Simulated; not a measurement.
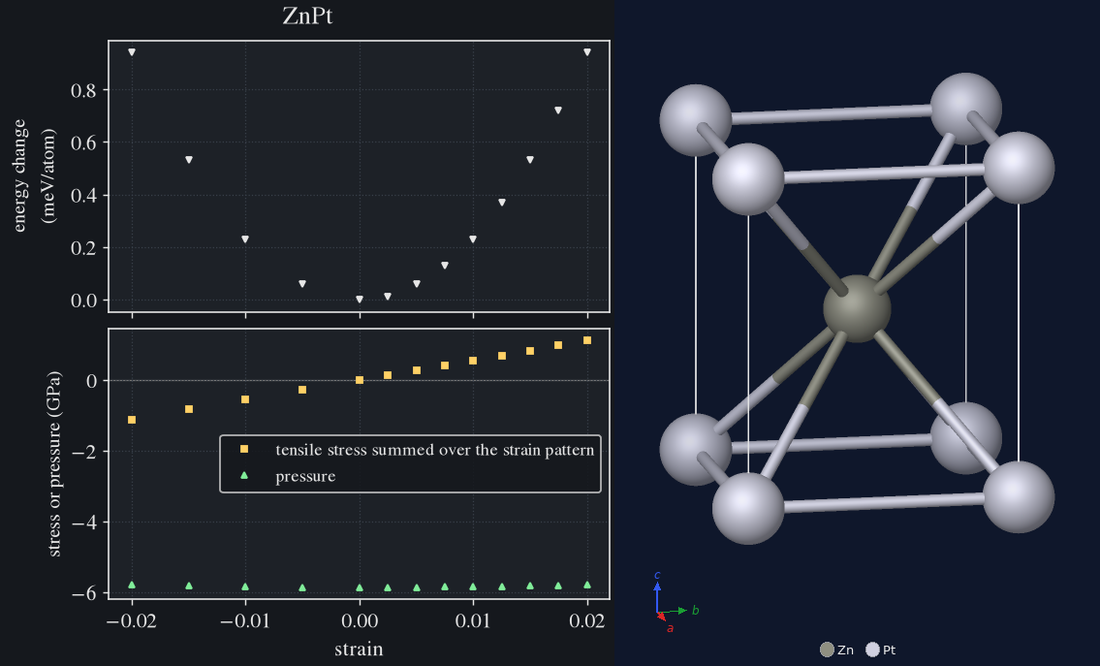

Energy change, tensile stress summed over the strain pattern and pressure against strain for ZnPt, space group P4/mmm (No. 123). The cell is drawn beside the plot.

The points at strain −0.015, −0.005, 0.01 and 0.02 follow from computed ones by symmetry.

The energy change is 0.94 meV/atom at strain −0.0200 and 0.94 meV/atom at 0.0200; the lowest computed point is at strain 0.0000 (0.00 meV/atom), in a single well. The tensile stress summed over the strain pattern rises from −1.111 GPa at strain −0.0200 to 1.111 GPa at 0.0200, and changes sign near 0.0000. The pressure goes from −5.793 GPa at strain −0.0200 to −5.793 GPa at 0.0200, not monotonically, with a low of −5.853 GPa at 0.0000. The slope of stress against strain at the start, which at zero pressure is the clamped-ion constant C66, is 55.2 GPa.

Computed with an electronic-structure code: homogeneous strain of a crystal along one Voigt pattern with engineering shear, fractional coordinates fixed, by plane-wave density functional theory with PAW datasets, free energies less that of the undisturbed cell, pressure positive in compression; scalar-relativistic. Level: PBEsol, no spin polarisation.

```
       setting                                                          value
   wave cutoff                                                         420 eV
        k mesh                                                       16×16×14
   occupations                                                       Gaussian
smearing width                                                        0.15 eV
       k shift                                         (0, 0, 0) (mesh steps)
         start                                                       as given
strain pattern  (0, 0, 0, 0, 0, 1) (xx yy zz yz xz xy with engineering shear)
```

The given structure:
```xyz
2
Lattice="2.8640 0.0000 0.0000 0.0000 2.8640 0.0000 0.0000 0.0000 3.5100" Properties=species:S:1:pos:R:3 pbc="T T T"
Zn    1.4320    1.4320    1.7550
Pt    0.0000    0.0000    0.0000
```

Note: reference crystal is not relaxed.

Run times: 9 of the runs behind this (PBEsol single point; inputs of 2 atoms) needed 10 to 19 s of wall time each (median 14 s), on one thread of Arm Neoverse V1 or Arm Neoverse V2. Launch command: `dft run input.yaml --threads 1 --pin off --max-ram 2560MiB --backend cpu --events-out ev --progress --plain --runs-dir out`. The hosts were shared with other jobs. The program was a development build.
